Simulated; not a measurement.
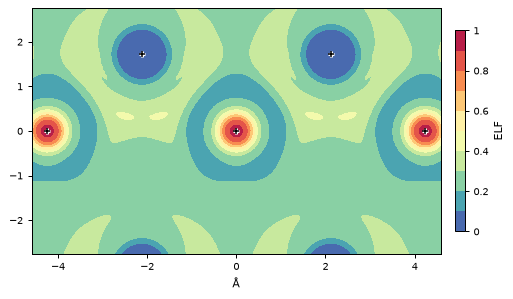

The ELF on a plane through atoms (crosses mark nuclei in the plane).

These are results of DFT PBEsol, scalar-relativistic, plane waves, PAW, not measurements.

Candidates:
A. Ge, a = 5.13 Å, b = 5.13 Å, c = 2.79 Å, α = 90.00°, β = 90.00°, γ = 90.00°. Space group I4₁/amd; a structure from a database of computed crystals, not necessarily the ambient phase.
B. Au, a = 2.82 Å, b = 5.03 Å, c = 4.80 Å, α = 90.00°, β = 90.00°, γ = 90.00°. Space group Cmcm; a structure from a database of computed crystals, not necessarily the ambient phase.
C. Cu₃Sn, a = 4.24 Å, b = 5.44 Å, c = 4.80 Å, α = 90.00°, β = 90.00°, γ = 90.00°. Space group Pmmn; computed without spin polarisation.

**Which system is this?**

Candidate C: Cu₃Sn on the (010) plane of the conventional cell, which holds Cu and Sn. Cu–Sn (2.73 Å): the ELF is about 0.35 at the midpoint.

Cost: 3 timed runs behind this (inputs of 2 to 8 atoms) needed 29 to 49 s of wall time each, on 1 to 4 threads of AMD EPYC 9B45 (Zen 5) or Intel Xeon 6975P-C (Granite Rapids). The hosts were shared, and the program was a development build.
